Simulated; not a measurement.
## Ti: single-point calculation

Ti (8 atoms in the cell), computed with DFT, LDA, paw_fr, spin-orbit coupling.

The structure derives from a Materials Project entry. Figures and captions count atoms from 1; the log counts them from 0 in places.

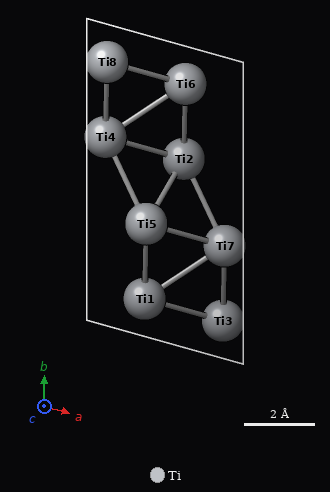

Fig. 1: The structure as given in the input (ball-and-stick view of the cell of the calculation, along the c axis; atoms are numbered from 1 in the order of the input). An atom can appear more than once, as a periodic image. Near neighbours in the periodic cell (some may lie outside the picture): Ti has 10 Ti at 2.68 to 2.88 Å.

## Key numbers

```json
{"quantity": "outcome", "value": "converged"}
{"quantity": "space group (tolerance 0.01 Å)", "value": "P2₁/m (11)"}
{"quantity": "electrons treated", "value": "96"}
{"quantity": "free energy", "value": "−19602.6998 eV"}
{"quantity": "Fermi energy", "value": "14.436 eV"}
{"quantity": "gap on the k-point mesh", "value": "none (metallic)"}
{"quantity": "net moment of the cell", "value": "0.00 μB"}
{"quantity": "integrated absolute moment", "value": "0.00 μB"}
{"quantity": "pressure", "value": "2.63 GPa"}
{"quantity": "largest force (length of the vector)", "value": "0.001 eV/Å"}
{"quantity": "hardware", "value": "8 threads of AMD EPYC (Zen 5), 32 GiB of memory available, shared host"}
{"quantity": "wall time", "value": "32 s (CPU time 4.2 min)"}
{"quantity": "peak memory", "value": "4.7 GiB"}
```

Settings noted for this run: hamiltonian.pseudopotentials set to {"kind": "paw_fr"}; magnetization set to {"noncollinear": true, "spin_orbit": true}.

## Input
```yaml
crystal:
  lattice:
    - [5.5931589339, -6.54839e-05, -0.3383170107]
    - [-2.7966776928, 8.4051045005, 0.1659077364]
    - [-1.5571186139, -0.0010010495, 2.7669190929]
  atoms:
    - { symbol: Ti, position: [0.3695555482, 0.1250065877, 0.3040793364] }
    - { symbol: Ti, position: [0.6195555482, 0.6250065877, 0.3040793364] }
    - { symbol: Ti, position: [0.8695555482, 0.1250065877, 0.3040793364] }
    - { symbol: Ti, position: [0.1195555482, 0.6250065877, 0.3040793364] }
    - { symbol: Ti, position: [0.3804444518, 0.3749934123, 0.6959206636] }
    - { symbol: Ti, position: [0.6304444518, 0.8749934123, 0.6959206636] }
    - { symbol: Ti, position: [0.8804444518, 0.3749934123, 0.6959206636] }
    - { symbol: Ti, position: [0.1304444518, 0.8749934123, 0.6959206636] }
basis:
  ecutwfc: 420
kpoints:
  mp_grid: { grid: [7, 4, 13] }
hamiltonian:
  xc: lda
  pseudopotentials: { kind: paw_fr }
scf:
  occupations: { method: gaussian, width: 0.1 }
output:
  forces: true
  eigenvalues: true
  stress: true
magnetization:
  noncollinear: true
  spin_orbit: true
```

Command:
```bash
dft run input.yaml --threads 8 --pin off --max-ram 20480MiB --backend cpu --events-out ev --progress --plain --runs-dir out
```

## Log
```
Engine: dft, x86_64-unknown-linux-gnu
Pseudopotentials: kind: paw_fr
Pseudopotential: Ti, paw_fr, valence charge 12, recommended cutoff 420 eV (normal), Ti.paw#standard-fr
Functional definition: SPW92
  exchange = slater_x
  correlation = pw_c
non-collinear run that drives no moment, with spin-orbit: no starting moment large enough to seed its density (crystal.atoms[].spin), no starting occupations that ask for one, no magnetisation constraint and no magnetic field, so the semilocal B_xc is pinned to zero
Crystal: 8 atoms, lattice volume = 125.648 Å³
Basis set: ecut = 420 eV, 2473 PW (Γ)
Bands: 116, of which v1, the nominal top of the filled ones, is band 96 counted from 1 (95 counted from 0)
Symmetry: 8 space group operations + 8 with time reversal
Magnetic group: BNS 2.5 (UNI 5), of the structure as read, at distance tolerance 5.0e-5 Å
k-points: 183 of 364
Projection manifold: j_resolved (fully-relativistic pseudo-atomic orbitals)
Non-local potential: Ti, projectors of the file, l = 0: 3, l = 1: 4, l = 2: 6, l = 3: 2
PAW form: soft (Blöchl's): semilocal exchange-correlation on the pseudo side does not see the compensation charge
PAW frozen core: Ti, regenerated for the run's functional, and the local potential with it (the file was generated under x = pbe(κ = 0.804, μ = 0.2195149727645171), c = pbe(β = 0.06672455060314922))
PAW one-centre angular grid: Ti, 590 points (default); XC on 64 Gauss nodes
Initial density: superposition of atomic densities (chi_scale 0.1, normalization cell)
Initial wavefunctions: pseudopotential atomic-orbital guess
Functional: x = slater, c = lda
SCF iter   1: F=—  HF=-19604.092981 eV  |F-HF|=—  |Δ(HF+E_count)|=         —  Δρ=5.59e-2  dr2=3.97e0  dr2_m=0.00e0 (ungated)  ethr=3.10e-3  |M|=0.00e0 ∫|m|=0.00e0 μB  |m|>n=0.0e0 m-floor=0.0e0 τ_xc=0.0e0  β_m=0.30  ⟨swp⟩=5.6  Hψ=52761  notcnv=0
preconditioner: auto → Kerker (q_TF=auto, 2.609 Å⁻¹)  [metal: Δε(μ)=0.005 eV  Ē_g=2.760 eV  σ=0.100 eV  W_gap=0.03  n_scr=38 (ndim 8)  ℏωp=18.7 eV  f_vac=0.000  D(μ)=8.93/eV (n_scr^D=98)]
spin=Noncollinear: Kerker preconditioning applied to the charge; magnetization (m_x, m_y, m_z) channels mix plain (no charge-response kernel on spin).
SCF iter   2: F=—  HF=-19603.180230 eV  |F-HF|=—  |Δ(HF+E_count)|=   9.13e-1  Δρ=3.39e-2  dr2=1.52e0  dr2_m=0.00e0 (ungated)  ethr=3.10e-3  |M|=0.00e0 ∫|m|=0.00e0 μB  |m|>n=0.0e0 m-floor=0.0e0 τ_xc=0.0e0  β_m=0.51  ⟨swp⟩=2.0  Hψ=15274  notcnv=0  defer=1638
SCF iter   3: F=—  HF=-19602.698677 eV  |F-HF|=—  |Δ(HF+E_count)|=   4.82e-1  Δρ=7.10e-3  dr2=4.18e-2  dr2_m=0.00e0 (ungated)  ethr=1.59e-3  |M|=0.00e0 ∫|m|=0.00e0 μB  |m|>n=0.0e0 m-floor=0.0e0 τ_xc=0.0e0  β_m=0.76  ⟨swp⟩=3.2  Hψ=19203  notcnv=0  defer=1638
SCF iter   4: F=—  HF=-19602.700381 eV  |F-HF|=—  |Δ(HF+E_count)|=   1.70e-3  Δρ=1.33e-3  dr2=2.19e-3  dr2_m=0.00e0 (ungated)  ethr=4.35e-5  |M|=0.00e0 ∫|m|=0.00e0 μB  |m|>n=0.0e0 m-floor=0.0e0 τ_xc=0.0e0  β_m=0.86  ⟨swp⟩=3.1  Hψ=21572  notcnv=0  defer=1544
SCF iter   5: F=—  HF=-19602.699783 eV  |F-HF|=—  |Δ(HF+E_count)|=   5.98e-4  Δρ=3.38e-4  dr2=1.51e-4  dr2_m=0.00e0 (ungated)  ethr=2.29e-6  |M|=0.00e0 ∫|m|=0.00e0 μB  |m|>n=0.0e0 m-floor=0.0e0 τ_xc=0.0e0  β_m=0.93  ⟨swp⟩=3.0  Hψ=19712  notcnv=0  defer=1544
SCF iter   6: F=—  HF=-19602.699744 eV  |F-HF|=—  |Δ(HF+E_count)|=   3.96e-5  Δρ=7.56e-5  dr2=5.46e-6  dr2_m=0.00e0 (ungated)  ethr=1.58e-7  |M|=0.00e0 ∫|m|=0.00e0 μB  |m|>n=0.0e0 m-floor=0.0e0 τ_xc=0.0e0  β_m=0.94  ⟨swp⟩=3.0  Hψ=20022  notcnv=0  defer=1544
SCF iter   7: F=—  HF=-19602.699792 eV  |F-HF|=—  |Δ(HF+E_count)|=   4.79e-5  Δρ=1.86e-5  dr2=2.94e-7  dr2_m=0.00e0 (ungated)  ethr=5.69e-9  |M|=0.00e0 ∫|m|=0.00e0 μB  |m|>n=0.0e0 m-floor=0.0e0 τ_xc=0.0e0  β_m=0.95  ⟨swp⟩=3.0  Hψ=19580  notcnv=0  defer=1542
SCF iter   8: F=-19602.699791 eV  HF=-19602.699791 eV  |F-HF|=1.20e-8  |Δ(HF+E_count)|=   1.24e-7  Δρ=3.99e-6  dr2=2.00e-8  dr2_m=0.00e0 (ungated)  ethr=1.04e-10  |M|=0.00e0 ∫|m|=0.00e0 μB  |m|>n=0.0e0 m-floor=0.0e0 τ_xc=0.0e0  ⟨swp⟩=9.9  Hψ=40692  notcnv=0
SCF 1 converged in 8 iterations: F = -19602.699791 eV  dr2 = 2.00e-8
  greatest PAW one-centre occupation: 0.999 electrons in one spin orbital (limit 2), on the Ti atom at site 7 (counted from 0), in its partial waves of l = 0
SCF converged after 8 iterations
Magnetization: |M| = 0.0000 μB,  M = (+0.0000, +0.0000, +0.0000) μB
Absolute magnetization: 0.0000 μB (∫|m|)
  site 0: m = (+0.0000, +0.0000, +0.0000) μB, |m| = 0.0000 μB  (R = 1.11 Å)
  site 1: m = (+0.0000, +0.0000, +0.0000) μB, |m| = 0.0000 μB  (R = 1.11 Å)
  site 2: m = (+0.0000, +0.0000, +0.0000) μB, |m| = 0.0000 μB  (R = 1.11 Å)
  site 3: m = (+0.0000, +0.0000, +0.0000) μB, |m| = 0.0000 μB  (R = 1.11 Å)
  site 4: m = (+0.0000, +0.0000, +0.0000) μB, |m| = 0.0000 μB  (R = 1.11 Å)
  site 5: m = (+0.0000, +0.0000, +0.0000) μB, |m| = 0.0000 μB  (R = 1.11 Å)
  site 6: m = (+0.0000, +0.0000, +0.0000) μB, |m| = 0.0000 μB  (R = 1.11 Å)
  site 7: m = (+0.0000, +0.0000, +0.0000) μB, |m| = 0.0000 μB  (R = 1.11 Å)
Free energy (F): -19602.699791 eV
Harris-Foulkes:  -19602.699791 eV  (|F-HF|=1.20e-8)
Internal energy: -19602.649642 eV  (E = F + TS)
E sigma→0 (E₀):  -19602.674717 eV
Entropy (-TS):   -0.050149 eV (-6.269 meV/atom)
Fermi energy:    14.435778 eV
--- Per-component energies (eV) ---
  E_band       = -1100.848569
  E_kinetic    = 2200.813373
  E_local      = -6125.005066  (includes V_loc(G=0)·N_el)
  E_nonlocal   = 100.311377
  E_hartree    = 2542.448940
  E_xc         = -779.338242
  E_vxc        = -981.064727  (∫ρ·V_xc dr)
  E_paw        = -7996.980896  (= ΣΔE_a)
  E_vpaw       = -1380.791029  (= ΣTr[D̂ρ^β])
  E_aug_tail   = 0.000806  (compensation charges beyond the density's cutoff)
  E_ewald      = -9547.515709
  E_core_change = 2.615775  (= ΣΔE_core)
  E_smearing   = -0.050149  (= −TS)
  E_closure    = -0.000000  (closes the sum)
  Σ components = -19602.699791   (vs F -19602.699791, Δ=0.00e0)
--- Forces (eV/Å), atoms counted from 1 ---
  atom   1  Ti    -0.00071231     0.00006800    -0.00047601
  atom   2  Ti    -0.00071231     0.00006800    -0.00047601
  atom   3  Ti    -0.00071231     0.00006800    -0.00047601
  atom   4  Ti    -0.00071231     0.00006800    -0.00047601
  atom   5  Ti     0.00071231    -0.00006800     0.00047601
  atom   6  Ti     0.00071231    -0.00006800     0.00047601
  atom   7  Ti     0.00071231    -0.00006800     0.00047601
  atom   8  Ti     0.00071231    -0.00006800     0.00047601
  max |Σ_I F_I| component: 1.08e-19 eV/Å
--- Stress (GPa, compression-positive) ---
        3.766871      -0.007668      -0.250727
       -0.007668       4.133726      -0.002562
       -0.250727      -0.002563      -0.021455
  P = ⅓ Tr σ = 2.6264 GPa (26.264 kbar)
--- Band table (eV; the first three rows and the last of 183) ---
  k-point 0: bands = ["-41.3817", "-41.3817", "-41.2405", "-41.2405", "-41.2404", "-41.2404", "-41.1711", "-41.1711", "-41.1711", "-41.1711", "-41.0962", "-41.0962", "-41.0773", "-41.0773", "-41.0773", "-41.0773", "-18.6015", "-18.6015", "-18.4766", "-18.4766", "-18.4766", "-18.4766", "-18.3682", "-18.3682", "-18.3682", "-18.3682", "-18.1655", "-18.1655", "-18.1653", "-18.1653", "-17.8420", "-17.8420", "-17.8007", "-17.8007", "-17.8007", "-17.8007", "-17.7621", "-17.7621", "-17.7414", "-17.7414", "-17.7414", "-17.7414", "-17.6037", "-17.6037", "-17.6037", "-17.6037", "-17.5225", "-17.5225", "-17.5225", "-17.5225", "-17.3839", "-17.3839", "-17.3644", "-17.3644", "-17.3644", "-17.3644", "-17.2876", "-17.2876", "-17.2873", "-17.2873", "-17.1821", "-17.1821", "-17.1391", "-17.1391", "8.4209", "8.4209", "10.6403", "10.6403", "10.6404", "10.6404", "11.7206", "11.7206", "11.8250", "11.8250", "11.8250", "11.8250", "12.2723", "12.2723", "12.2723", "12.2723", "13.2375", "13.2375", "13.2375", "13.2375", "14.0620", "14.0620", "14.0620", "14.0620", "14.1651", "14.1651", "14.2960", "14.2960", "14.2960", "14.2960", "14.4697", "14.4697", "14.4702", "14.4702", "15.2706", "15.2706", "15.2978", "15.2978", "15.2986", "15.2986", "15.6089", "15.6089", "15.9062", "15.9062", "15.9065", "15.9065", "16.0566", "16.0566", "16.6321", "16.6321", "16.7082", "16.7082"]
  k-point 1: bands = ["-41.3742", "-41.3742", "-41.2369", "-41.2369", "-41.2366", "-41.2366", "-41.1721", "-41.1721", "-41.1720", "-41.1720", "-41.0964", "-41.0964", "-41.0802", "-41.0802", "-41.0801", "-41.0801", "-18.5881", "-18.5881", "-18.4697", "-18.4697", "-18.4695", "-18.4695", "-18.3641", "-18.3641", "-18.3641", "-18.3641", "-18.1822", "-18.1822", "-18.1800", "-18.1800", "-17.8604", "-17.8604", "-17.8246", "-17.8246", "-17.8241", "-17.8241", "-17.7704", "-17.7704", "-17.7096", "-17.7096", "-17.7090", "-17.7090", "-17.6071", "-17.6071", "-17.6067", "-17.6067", "-17.5328", "-17.5328", "-17.5261", "-17.5261", "-17.3950", "-17.3950", "-17.3616", "-17.3616", "-17.3612", "-17.3612", "-17.2928", "-17.2928", "-17.2883", "-17.2883", "-17.2029", "-17.2029", "-17.1489", "-17.1489", "8.5763", "8.5763", "10.7651", "10.7651", "10.7663", "10.7663", "11.8344", "11.8344", "11.9065", "11.9065", "11.9066", "11.9066", "12.3775", "12.3775", "12.3778", "12.3778", "13.2276", "13.2276", "13.2278", "13.2278", "13.9819", "13.9819", "13.9824", "13.9824", "14.1144", "14.1144", "14.3074", "14.3074", "14.3091", "14.3091", "14.3779", "14.3779", "14.3801", "14.3801", "15.2061", "15.2061", "15.2300", "15.2300", "15.2331", "15.2331", "15.5661", "15.5661", "15.9570", "15.9570", "15.9610", "15.9610", "16.1483", "16.1483", "16.4901", "16.4901", "16.5280", "16.5280"]
  k-point 2: bands = ["-41.3529", "-41.3529", "-41.2266", "-41.2266", "-41.2262", "-41.2262", "-41.1748", "-41.1748", "-41.1747", "-41.1747", "-41.0977", "-41.0977", "-41.0883", "-41.0883", "-41.0882", "-41.0882", "-18.5509", "-18.5509", "-18.4553", "-18.4553", "-18.4549", "-18.4549", "-18.3553", "-18.3553", "-18.3552", "-18.3552", "-18.2282", "-18.2282", "-18.2247", "-18.2247", "-17.9146", "-17.9146", "-17.8471", "-17.8471", "-17.8468", "-17.8468", "-17.7932", "-17.7932", "-17.6709", "-17.6709", "-17.6705", "-17.6705", "-17.5983", "-17.5983", "-17.5980", "-17.5980", "-17.5546", "-17.5546", "-17.5437", "-17.5437", "-17.4229", "-17.4229", "-17.3550", "-17.3550", "-17.3543", "-17.3543", "-17.2997", "-17.2997", "-17.2924", "-17.2924", "-17.2638", "-17.2638", "-17.1719", "-17.1719", "9.0260", "9.0260", "11.1025", "11.1025", "11.1049", "11.1049", "12.1361", "12.1361", "12.1361", "12.1361", "12.1435", "12.1435", "12.6719", "12.6719", "12.6722", "12.6722", "13.1053", "13.1053", "13.1054", "13.1054", "13.8235", "13.8235", "13.8248", "13.8248", "13.9515", "13.9515", "14.1581", "14.1581", "14.1609", "14.1609", "14.3785", "14.3785", "14.3810", "14.3810", "14.9233", "14.9233", "15.1243", "15.1243", "15.1304", "15.1304", "15.4657", "15.4657", "15.8789", "15.8789", "16.0588", "16.0588", "16.0670", "16.0670", "16.2543", "16.2543", "16.3737", "16.3737"]
  k-point 182: bands = ["-41.3271", "-41.3271", "-41.2254", "-41.2254", "-41.2180", "-41.2180", "-41.2121", "-41.2121", "-41.1983", "-41.1983", "-41.0979", "-41.0979", "-41.0904", "-41.0904", "-41.0812", "-41.0812", "-18.5325", "-18.5325", "-18.4424", "-18.4424", "-18.4343", "-18.4343", "-18.2511", "-18.2511", "-18.2430", "-18.2430", "-18.2327", "-18.2327", "-18.2183", "-18.2183", "-17.9819", "-17.9819", "-17.8221", "-17.8221", "-17.8098", "-17.8098", "-17.7982", "-17.7982", "-17.6249", "-17.6249", "-17.6188", "-17.6188", "-17.6101", "-17.6101", "-17.5682", "-17.5682", "-17.5478", "-17.5478", "-17.5419", "-17.5419", "-17.4995", "-17.4995", "-17.3861", "-17.3861", "-17.3556", "-17.3556", "-17.3314", "-17.3314", "-17.3217", "-17.3217", "-17.3102", "-17.3102", "-17.1949", "-17.1949", "9.5290", "9.5290", "11.3378", "11.3378", "11.4780", "11.4780", "11.5499", "11.5499", "11.5657", "11.5657", "12.3686", "12.3686", "12.7854", "12.7854", "12.8004", "12.8004", "13.1085", "13.1085", "13.1651", "13.1651", "14.1286", "14.1286", "14.1433", "14.1433", "14.4111", "14.4111", "14.4227", "14.4227", "14.4989", "14.4989", "14.5166", "14.5166", "14.6008", "14.6008", "14.6137", "14.6137", "14.9832", "14.9832", "15.2018", "15.2018", "15.2599", "15.2599", "15.3425", "15.3425", "15.6491", "15.6491", "15.7628", "15.7628", "16.0383", "16.0383", "16.1068", "16.1068"]
```

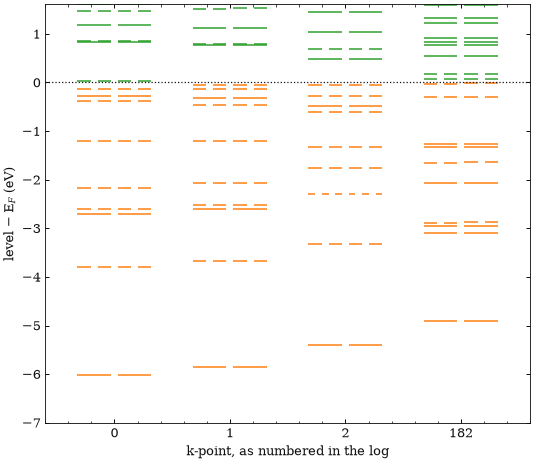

Fig. 2: Kohn–Sham levels near the Fermi level (dotted) at the few k-points that the log prints; levels within 0.02 eV of each other stand side by side. The system is metallic on the full mesh.
